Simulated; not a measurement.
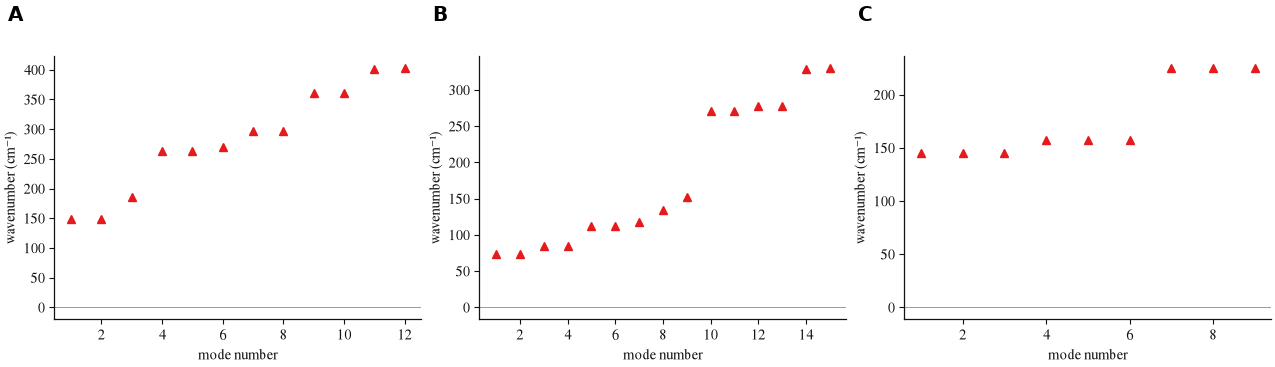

Each panel shows the zone-centre optical phonon frequencies (the three acoustic modes are left out) for one of these solids: Al₃Ru₂, I4/mmm (No. 139), 13.2 Å³/atom; Hf₂S, P6_3/mmc (No. 194), 18.4 Å³/atom; TiPd₃, Pm-3m (No. 221), 14.1 Å³/atom.

Calculation: harmonic phonon frequencies at the zone centre with atoms at rest in the given cell, without the long-range term of polar modes, the three translations left out, imaginary frequencies are negative; plane waves with PAW datasets, Γ-centred k mesh. Level: LDA, no spin polarisation.

**Which panel belongs to which solid?**

A is Al₃Ru₂ (modes from 148.3 to 403.1 cm⁻¹); B is Hf₂S (modes from 73.3 to 330.4 cm⁻¹); C is TiPd₃ (modes from 145.5 to 225.2 cm⁻¹).

For Al₃Ru₂, limits of the calculation: metal sensitive to the k mesh.

For Hf₂S, limits of the calculation: metal sensitive to the k mesh.

For TiPd₃, limits of the calculation: metal sensitive to the k mesh.

Timing: of two of the runs behind this (LDA phonon), the shorter took 6.4 min of wall time and the longer 7.2 min, on 1 to 2 threads of Arm Neoverse V2 or Intel Xeon Platinum 8259CL (Skylake/Cascade Lake). The hosts were shared with other jobs. The program was a development build.
